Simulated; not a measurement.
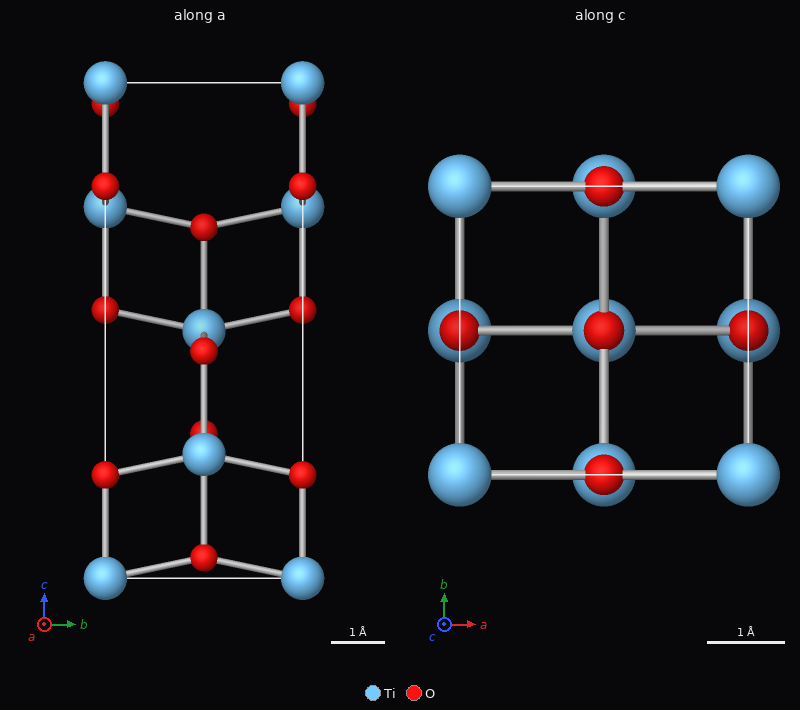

An orthographic ball-and-stick view of the structure, along the a axis and along the c axis. The parallelepiped is the conventional unit cell.

TiO₂, space group I4_1/amd (No. 141), a = 3.78 Å, b = 3.78 Å, c = 9.49 Å, α = 90.00°, β = 90.00°, γ = 90.00°.

Setup: unnamed code, DFT r2SCAN, scalar-relativistic, plane waves, PAW; an energy cutoff of 500 eV, k-grid 6×6×4, Gaussian smearing of 0.02 eV, no spin polarisation.

How large a gap does the method give, if there is one?

A semiconductor at this level, with a gap of 2.55 eV on the k-mesh (the true edges may lie between mesh points, so the gap can be somewhat smaller).

Starting structure: a structure listed in the Materials Project. Later steps of the study changed the cell or its atoms. The atoms were relaxed in a fixed cell with DFT r2SCAN, scalar-relativistic, plane waves, PAW.

Time and hardware: the r2SCAN relaxation behind this (12 atoms in its input) took 2.3 min of wall time on one thread of Arm Neoverse V2, with a peak memory of 0.88 GiB. The host was shared, and the program was a development build.
